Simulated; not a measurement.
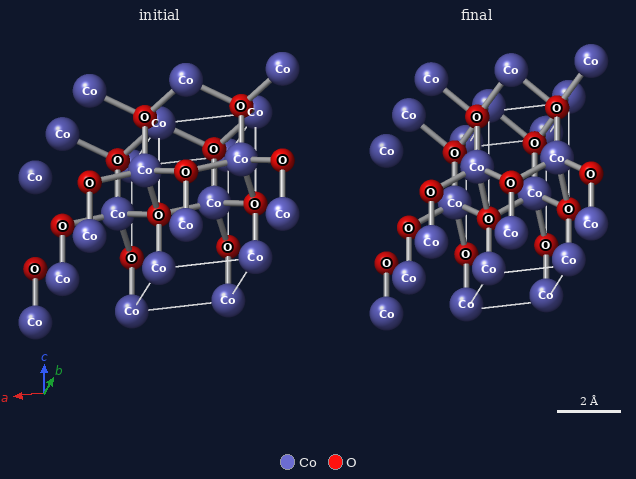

The structure of a crystal of CoO (set up in P3m1) before (left) and after (right) a relaxation, at one scale.

Style: ball-and-stick. Shown: the cell of the calculation, repeated 2 × 2 × 1 with one cell outlined, from a free direction.

Case: relaxed functional: LDA.

Computed with DFT LDA, scalar-relativistic, plane waves, PAW. Settings: plane-wave cutoff 420 eV; k-point mesh 12 × 12 × 6; occupations gaussian; smearing width 0.02 eV; collinear spin; cell and atoms relaxed; force threshold 0.01 eV/Å; at most 60 steps.

**Summarise the run.**

The run was cut off at its time limit before the relaxation converged, so the last structure is only a point on the way. Over 29 accepted moves (36 points after the start) the energy falls by 171 meV per atom. The largest force component goes from 0.07 to 0.16 eV/Å. Pressure: −17.99 GPa at the start and 1.18 GPa at the end. The line search rejected the trial steps at points 12, 14, 16, 21, 29 of the run, counted from 0. The SCF was repeated twice at an unchanged geometry on a basis and grid sized afresh for the cell, which shifted the energy by 4.4 meV per atom at most. The largest moves relative to the cell, 0.18 Å, are those of Co and O atoms. By element the largest moves are O 0.18 Å, Co 0.18 Å. The drawn cell changes as follows: a = b 3.198 → 2.649 Å (−17.2 %), c 5.229 → 5.861 Å (+12.1 %); the volume changes by −23.1 %. Some distances before and after: Co–O 1.925 → 1.805 Å, Co–O 1.971 → 1.892 Å. Bond angles that change, for instance: O–Co–O 108.4° → 88.0°, Co–O–Co 108.4° → 88.0°, Co–O–Co 108.5° → 88.9°. Within 0.06 Å the space group is P6_3mc at the start and P6_3mc at the end; at a tighter tolerance it can be lower. The program noted that the starting moments weren't kept. Cost: 17 min on 1 thread of Intel(R) Xeon(R) Platinum 8488C (Sapphire Rapids), on a shared host, peak memory 0.56 GiB.
